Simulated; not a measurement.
System: AlN, space group P6_3mc (No. 186).

Input of the run:
```
crystal:
  lattice:
    - [3.0909674889, 0.0, 0.0]
    - [-1.5454837444, 2.6768563677, 0.0]
    - [0.0, 0.0, 4.9383070039]
  atoms:
    - { symbol: Al, position: [0.3333333333, 0.6666666667, 0.0012535265] }
    - { symbol: Al, position: [0.6666666667, 0.3333333333, 0.5012535265] }
    - { symbol: "N", position: [0.3333333333, 0.6666666667, 0.3837464735] }
    - { symbol: "N", position: [0.6666666667, 0.3333333333, 0.8837464735] }
basis:
  ecutwfc: 420
kpoints:
  mp_grid: { grid: [12, 12, 6] }
hamiltonian:
  xc: pbesol
scf:
  occupations: { method: fixed }
output:
  forces: true
  stress: true
  eigenvalues: true
  polarization: {}
elastic:
  mode: relaxed_ion
  stencil: two_point
```

Command:
```bash
dft run input.yaml --threads 1 --pin off --max-ram 3072MiB --backend cpu --events-out ev --progress --plain --runs-dir out
```

How it was computed, with an electronic-structure code: proper piezoelectric stress tensor of an insulator from Berry phases at small strains, Voigt columns xx yy zz yz xz xy, Cartesian axes of the cell vectors; plane waves with PAW datasets, Γ-centred k mesh. Level: PBEsol, no spin polarisation.

wave cutoff 420 eV; k mesh 12×12×6; occupations fixed; pressure 5 GPa; ions relaxed; strain amplitude 0.002.

Describe the result: the piezoelectric tensor e in Voigt notation.

The largest component is e33 = 1.81 C/m². Five components exceed 1 % of the largest: e15 = −0.40, e24 = −0.40, e31 = −0.73, e32 = −0.73, e33 = 1.81 C/m².

```tsv
	xx	yy	zz	yz	xz	xy
x	0.00	0.00	0.00	0.00	-0.40	0.00
y	0.00	0.00	0.00	-0.40	0.00	0.00
z	-0.73	-0.73	1.81	0.00	0.00	0.00
```

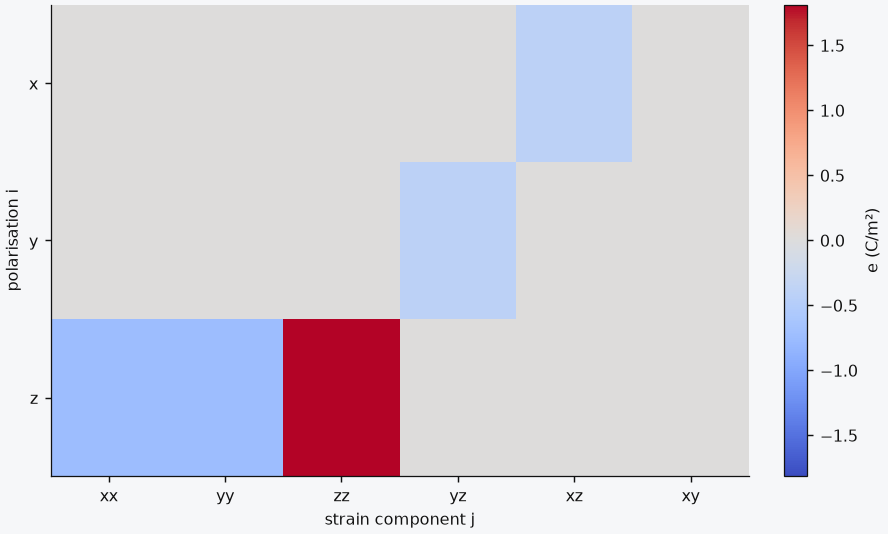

The PBEsol elastic-constant run behind this (4 atoms in its input) took 2.2 min on one thread of Intel Xeon 6975P-C (Granite Rapids), with a peak memory of 0.52 GiB. The host was shared, and the program was a development build.
